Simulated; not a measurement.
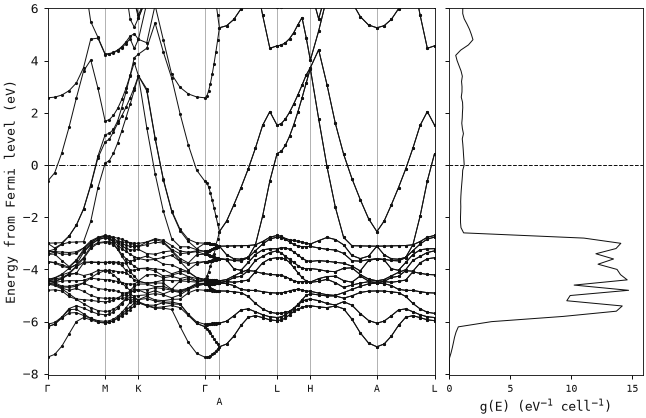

Band structure and density of states. Energies are counted from the Fermi level. The path runs straight from each named point to the next.

Question: Which of these calculations gave it?
A. Ag, space group P6_3/mmc (No. 194), 4 atoms in the cell; PBE
B. Ir, space group Fm-3m, 1 atom in the cell; PBE+SOC
C. KCl, space group Fm-3m (No. 225), 2 atoms in the cell; r2SCAN

Answer: A. A metal: 4 bands cross the Fermi level along this path. At A the nearest levels lie 2.55 eV below and 5.26 eV above the Fermi level. A hexagonal (primitive) lattice: the path Γ–M–K–Γ–A–L–H–A–L runs through the special points of its Brillouin zone.

Level of theory: DFT, PBE, PAW with the program's default frozen-core files, scalar-relativistic, no spin polarisation, 14×14×4 k mesh.

Time and hardware: 3 timed runs behind this took 6.1 s to 5.1 min of wall time each, on one thread (processor not recorded). The program was a development build.
